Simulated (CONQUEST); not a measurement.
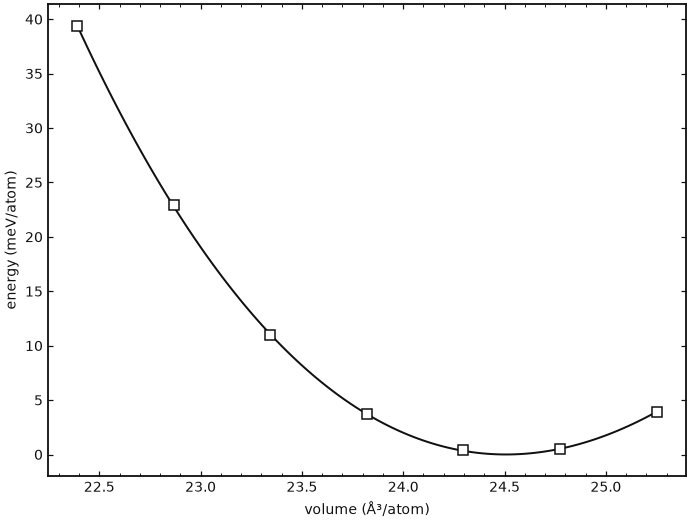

The picture above shows the energy against volume.

Computed with CONQUEST 1.3: DFT in numerical atomic orbitals with pseudopotentials, no spin polarisation; energies at scaled volumes of the given cell, shape and fractions fixed, counted from the fit's minimum, third-order Birch-Murnaghan fit. Level: PBE.

Question: For which of these solids was it computed?
A. C, P6_3/mmc (No. 194)
B. InAs, Fm-3m (No. 225)
C. SnSb, R-3m (No. 166)

Answer: B, InAs: energy from 0.38 meV/atom to 39.36 meV/atom, V0 24.51 Å³/atom, B0 58.8 GPa. The others give: C, energy from 0.30 meV/atom to 90.52 meV/atom, V0 5.936 Å³/atom, B0 394 GPa; SnSb, energy from 0.02 meV/atom to 49.48 meV/atom, V0 29.68 Å³/atom, B0 52.3 GPa.

For C, limits of the calculation: small atomic basis; the atomic fractions, and in a volume scan the shape, are frozen while scaling, which makes layered, chain and framework solids too stiff.

For InAs, limits of the calculation: small atomic basis.

For SnSb, limits of the calculation: the atomic fractions, and in a volume scan the shape, are frozen while scaling, which makes layered, chain and framework solids too stiff.

Timing: 3 timed runs behind this (PBE equation of state) took 6 to 22 min of wall time each, on one thread of Intel Xeon Platinum 8259CL (Skylake/Cascade Lake) or Intel Xeon Platinum 8488C (Sapphire Rapids). The hosts were shared, so the times are rough.
